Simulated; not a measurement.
# Si₄C₄N: single-point calculation (part 3 of 3)

Continued. System: Si₄C₄N (slab, 9 atoms in the cell). Method: DFT, PBEsol, plane waves, PAW, spin-polarised; cutoff 420 eV, 1×1×1 k-mesh, Gaussian smearing of 0.05 eV, collinear spins. The structure derives from an entry of the Crystallography Open Database. Some settings of this run were made unusual or wrong on purpose.

Geometry of the input (Å; fractional positions):
```
3.0806  0.0000  0.0000
0.0000  3.0806  0.0000
0.0000  0.0000  26.6241
C  0.0000  0.5000  0.3193
Si 0.5000  0.5000  0.3602
C  0.5000  0.0000  0.4011
Si 0.0000  0.0000  0.4420
C  0.0000  0.5000  0.4831
Si 0.5000  0.5000  0.5238
C  0.5000  0.0000  0.5646
Si 0.0000  0.0000  0.6062
N  0.5000  0.2500  0.6248
```

**Output, continued**
```
SCF iter  29: F=—  HF=-3822.308231 eV  |F-HF|=—  |Δ(HF+E_count)|=   1.31e-7  Δρ=5.58e-6 (↑1.88e-6 ↓5.58e-6)  dr2=3.84e-7  dr2_m=1.18e-8  M=1.000 μB ∫|m|=1.081 μB  β_m=1.20  ethr=2.22e-10  p=0.080 e·Å  D=5.72e-2 V/Å  ΔV_dip=-1.52 eV  dr2_dipole=1.27e-7  V_vac-E_F(+/−)=6.53/8.05 eV  ⟨swp⟩=4.0  Hψ=172  notcnv=0  κ⁻¹=6.6e-6(r=8)
SCF iter  30: F=-3822.308231 eV  HF=-3822.308231 eV  |F-HF|=2.99e-8  |Δ(HF+E_count)|=   4.85e-8  Δρ=9.20e-7 (↑8.17e-7 ↓9.20e-7)  dr2=4.79e-9  dr2_m=7.50e-10  M=1.000 μB ∫|m|=1.081 μB  ethr=2.22e-10  p=0.080 e·Å  D=5.72e-2 V/Å  ΔV_dip=-1.52 eV  dr2_dipole=2.61e-10  V_vac-E_F(+/−)=6.53/8.05 eV  ⟨swp⟩=3.0  Hψ=207  notcnv=0
SCF 1 converged in 30 iterations: F = -3822.308231 eV  dr2 = 4.79e-9
  greatest PAW one-centre occupation: 0.834 electrons in one spin orbital (limit 2), on the N atom at site 8 (counted from 0), in its partial waves of l = 0
```

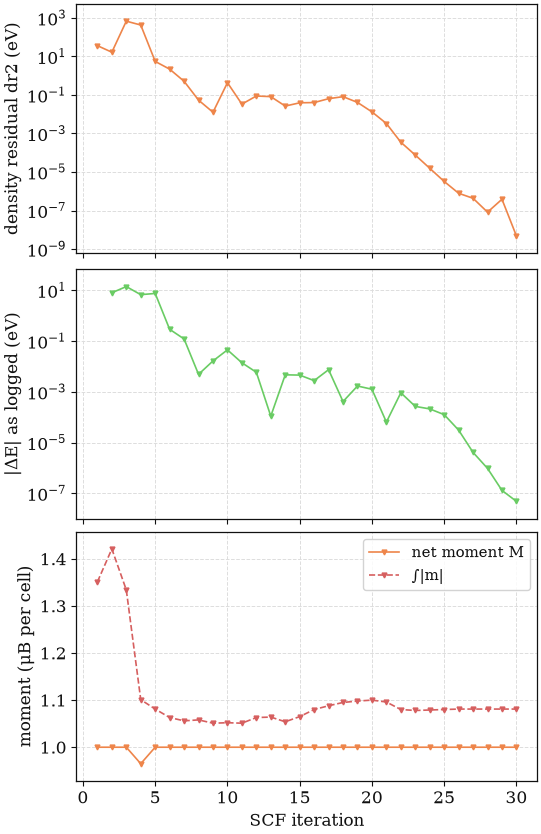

Convergence of the self-consistent field: density residual dr2, size of the energy change and magnetic moment against the SCF iteration. The residual falls unevenly and jumps up by a factor of two or more 4 times on the way down. The net moment stays at 1.0 μB per cell.

```
at 2 of the mixer's solves, the last at iteration 15, it left a direction of its history that read negative out of its fit and stepped the other way along it
this state was not tested for a lower state beside it, because the mixer in use, unlike msr1, does not test its closes by its own steps (another_mixer; see scf.mixing.algorithm and scf.lower_state_search)
SCF converged after 30 iterations
Magnetization: 1.0000 μB (19.0000 up, 18.0000 down)
Absolute magnetization: 1.0818 μB (∫|ρ↑−ρ↓|, with the PAW one-centre terms)
Spin contamination: 0.0046 ħ² per cell (⟨S²⟩ above its minimum at these occupations)
Per-site moments (μB) at R_I (Å): [(0.011035136624696856, 0.7781758736129973), (0.00022112760261509798, 0.7781758736129973), (0.02263239929064909, 0.7781758742470704), (-0.0001438484450333629, 0.7781758742470704), (0.06718822480134558, 0.777230504850809), (0.002674630366113403, 0.7768919168957182), (0.28920943608501465, 0.7340172469340861), (0.03085277000185842, 0.7391672779910355), (0.2131392352126078, 0.7340172469340861)]
Free energy (F): -3822.308231 eV
Harris-Foulkes:  -3822.308231 eV  (|F-HF|=2.99e-8)
Internal energy: -3822.295470 eV  (E = F + TS)
E sigma→0 (E₀):  -3822.301851 eV
Entropy (-TS):   -0.012760 eV (-1.418 meV/atom)
Fermi energy:    -0.925841 eV
Dipole field:    D = 0.057177 V/Å  (p = 0.079838 e·Å, saw-weighted, corrected)
Work function:   Φ+ = 6.5317 eV   Φ− = 8.0539 eV
Levels:          The Fermi level and band energies are counted from a zero that moves with the ramp; work functions are not
--- Per-component energies (eV) ---
  E_band       = -257.204911
  E_kinetic    = 699.776845
  E_local      = -24146.185225  (includes V_loc(G=0)·N_el)
  E_nonlocal   = 247.008843
  E_hartree    = 11752.718926
  E_xc         = -472.435262
  E_vxc        = -505.327329  (∫ρ·V_xc dr)
  E_paw        = -2499.980690  (= ΣΔE_a)
  E_vpaw       = -57.216475  (= ΣTr[D̂ρ^β])
  E_aug_tail   = 0.000143  (compensation charges beyond the density's cutoff)
  E_efield     = 0.002282  (sawtooth field / dipole correction)
  E_vefield    = -0.695027  (∫n·V_field dr)
  E_ewald      = 10596.559924
  E_core_change = 0.238743  (= ΣΔE_core)
  E_smearing   = -0.012760  (= −TS)
  E_closure    = 0.000000  (closes the sum)
  Σ components = -3822.308231   (vs F -3822.308231, Δ=0.00e0)
--- Forces (eV/Å), atoms counted from 1 ---
  atom   1  C      0.00000000     0.00041926     4.09487683
  atom   2  Si     0.00000000     0.04423736    -3.08973820
  atom   3  C      0.00000000     0.05896651    -0.55533912
  atom   4  Si     0.00000000    -0.17106995    -0.24934480
  atom   5  C      0.00000000     0.06297289     0.13788514
  atom   6  Si     0.00000000    -0.48459720     2.32126159
  atom   7  C      0.00000000     1.55843056     0.38294377
  atom   8  Si     0.00000000     2.35140431     3.56493645
  atom   9  N      0.00000000    -3.42076079    -6.60744207
  max |Σ_I F_I| component: 3.96e-5 eV/Å
--- Band table (eV) ---
  k-point 0 ↑: bands = ["-18.5582", "-17.0905", "-15.4451", "-13.2895", "-11.8001", "-8.1074", "-6.3459", "-5.9105", "-5.2716", "-4.9464", "-4.5164", "-3.7049", "-3.6785", "-3.1763", "-2.6042", "-2.1376", "-1.6541", "-1.6023", "-1.1908", "-0.1313", "-0.0157", "1.6153", "2.2638", "2.8301", "3.1592", "4.1181", "4.6986", "5.0129", "5.0870"]
  k-point 0 ↓: bands = ["-18.2168", "-17.0259", "-15.3564", "-13.0827", "-11.6155", "-7.9758", "-5.7704", "-5.6832", "-5.1435", "-4.8026", "-4.3834", "-3.6154", "-3.5067", "-3.0981", "-2.4308", "-1.9214", "-1.5846", "-0.9704", "-0.8813", "-0.1198", "-0.0104", "1.7076", "2.4229", "2.9612", "3.2549", "4.2107", "4.7926", "5.0559", "5.1390"]
```

**What the run reported**

| quantity | value |
| --- | --- |
| outcome | converged |
| electrons treated | 37 |
| free energy | −3822.3082 eV |
| Fermi energy | −0.926 eV |
| gap on the k-point mesh | 0.09 eV |
| net moment of the cell | 1.00 μB |
| integrated absolute moment | 1.08 μB |
| largest force (length of the vector) | 7.440 eV/Å |
| hardware | 2 threads of Intel Xeon @ 2.50GHz (Skylake/Cascade Lake), 32 GiB of memory available, shared host |
| wall time | 5.9 s (CPU time 11 s) |
| peak memory | 0.44 GiB |

The input was spoiled on purpose: one k-point for a small cell (`kpoints.mp_grid.grid`). One point cannot sample the zone of a small cell. The run converged all the same; its numbers are those of the faulty input and shouldn't be used. The program warns: the state was not tested for a lower one.
